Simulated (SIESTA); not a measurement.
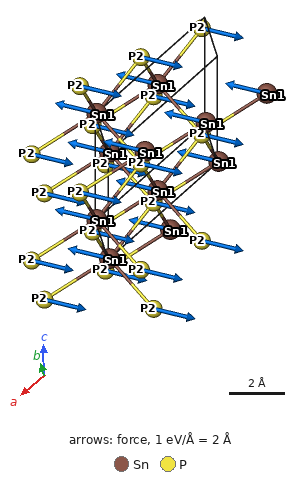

Starting geometry of solid SnP (set up in P1) with the computed forces as blue arrows. The picture is a ball-and-stick view of the conventional cell (2 times the calculation's cell), seen from a free direction. Lengths and directions refer to the drawn axes.

The run lets the atoms move in a fixed cell, from this start: atoms moved at random by about 0.05 A.

These are results of Kohn-Sham DFT of a periodic cell, PBEsol, PseudoDojo 0.5 standard NC, numerical atomic orbitals (SIESTA 5.4.2), not measurements.

Input
```python
from ase.io import read
from ase.calculators.siesta import Siesta
from ase.units import Ry, GPa
from ase.optimize import FIRE

atoms = read("SnP.cif")

fdf = {
    'SCFMustConverge': False,
    'OccupationFunction': 'FD',
    'ElectronicTemperature': '0.05 eV',
    'MaxSCFIterations': '120',
    'SCF.Mixer.Method': 'Pulay',
    'SCF.Mixer.Weight': '0.25',
    'SCF.Mixer.History': '8',
    'SCF.DM.Tolerance': '5.0e-05',
    'SCF.H.Tolerance': '1.0e-03 eV',
    'WriteForces': 'true',
    'Charge.Mulliken': 'end',
}
calc = Siesta(
    label="SnP",
    command="siesta < PREFIX.fdf > PREFIX.out",
    pseudo_path="pseudos",
    pseudo_qualifier="",
    xc=('GGA', 'PBEsol'),
    basis_set="DZ",
    mesh_cutoff=500 * Ry,
    energy_shift=0.002 * Ry,
    kpts=[10, 10, 10],
    spin="non-polarized",
    fdf_arguments=fdf,
)
atoms.calc = calc

opt = FIRE(atoms, trajectory="relax.traj")
converged = opt.run(fmax=0.04, steps=40)
print("converged:", converged)
print("cell (A):", atoms.cell.cellpar().round(5))
print("scaled positions:")
print(atoms.get_scaled_positions().round(6))
print(f"energy = {atoms.get_potential_energy():.6f} eV")
free = atoms.get_potential_energy(force_consistent=True)
print(f"free energy = {free:.6f} eV")
print("forces (eV/A):")
print(atoms.get_forces(apply_constraint=False).round(6))
print("stress (GPa, Voigt order, tension positive):", (atoms.get_stress() / GPa).round(4))
```

Command:
```bash
python run.py
```

**What follows when this structure is relaxed?**

It isn't relaxed: the largest force vector, on Sn atoms, is 0.80 eV/Å. The atoms end up moving mostly along the starting forces (cosine between the two patterns 1.00). The energy falls by 27.7 meV per atom in 14 geometry steps. Largest force component: 0.78 eV/Å at the start, 0.017 eV/Å at the end. The largest moves, 0.075 Å, are those of Sn1 and P2. Sn1 goes roughly along [1 0 1]. By element the largest moves are Sn 0.075 Å, P 0.075 Å. The lattice vectors keep their values. Near-neighbour distances that change, for instance: Sn1–P2 2.849 → 2.738 Å, Sn1–P2 (another image) 2.568 → 2.679 Å, Sn1–P2 (another image) 2.663 → 2.740 Å, Sn1–P2 (another image) 2.787 → 2.739 Å. Among the angles between lasting bonds that change: P2–Sn1–P2 102.2° → 97.5°, Sn1–P2–Sn1 102.2° → 97.5°, Sn1–P2–Sn1 160.4° → 165.0°. The space group (tolerance 0.01 Å) goes from P1 (No. 1) to I4mm (No. 107). Cost: 2.6 min on 1 thread of Arm Neoverse V2, on a shared host, peak memory 0.2 GiB.
